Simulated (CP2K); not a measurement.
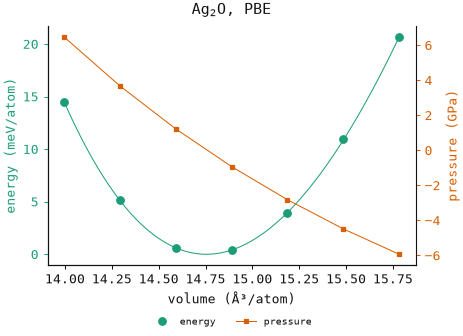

The plot gives the computed energy and pressure against volume for Ag₂O, space group P-3m1 (No. 164).

Structure:
```cif
data_structure
_symmetry_space_group_name_H-M 'P 1'
_symmetry_Int_Tables_number 1
_cell_length_a 3.2155
_cell_length_b 3.2155
_cell_length_c 4.9885
_cell_angle_alpha 90.000
_cell_angle_beta 90.000
_cell_angle_gamma 120.000
_cell_volume 44.67
loop_
_atom_site_label
_atom_site_type_symbol
_atom_site_fract_x
_atom_site_fract_y
_atom_site_fract_z
_atom_site_occupancy
Ag1 Ag 0.33333 0.66667 0.71262 1
Ag2 Ag 0.66667 0.33333 0.28738 1
O1 O 0.00000 0.00000 0.00000 1
```

Method: DFT in Gaussian orbitals with a plane-wave density, no spin polarisation; energies at scaled volumes of the given cell, shape and fractions fixed, counted from the fit's minimum, third-order Birch-Murnaghan fit (CP2K 2026.2). Level: PBE.

- k mesh: 10×10×6
- occupations: Fermi–Dirac
- smearing width: 0.05 eV
- potentials: GTH PBE with UZH TZVP basis
- density cutoff: 8163 eV
- program settings: ngrids 5, basis sets Ag TZVP-MOLOPT-PBE-GTH-q11, basis sets O TZVP-MOLOPT-PBE-GTH-q6, cutoff ry 600 Ry, rel cutoff ry 60 Ry

Question: What equilibrium volume and bulk modulus follow from the curve?

Answer: A third-order Birch–Murnaghan fit gives V0 = 14.75 Å³/atom, B0 = 106 GPa and B′ = 5.4.

Question: Read off the course of the pressure.

Answer: It falls from 6.46 GPa at volume 14.00 Å³/atom to −5.93 GPa at 15.78 Å³/atom, and changes sign near 14.76 Å³/atom.

Caveats: shape and atomic fractions are frozen while scaling, which makes layered, chain and framework solids too stiff.

Time and hardware: the PBE equation of state behind this (3 atoms in its input) took 18 min of wall time on one thread of Arm Neoverse V1. The host was shared with other jobs, which can slow a run.
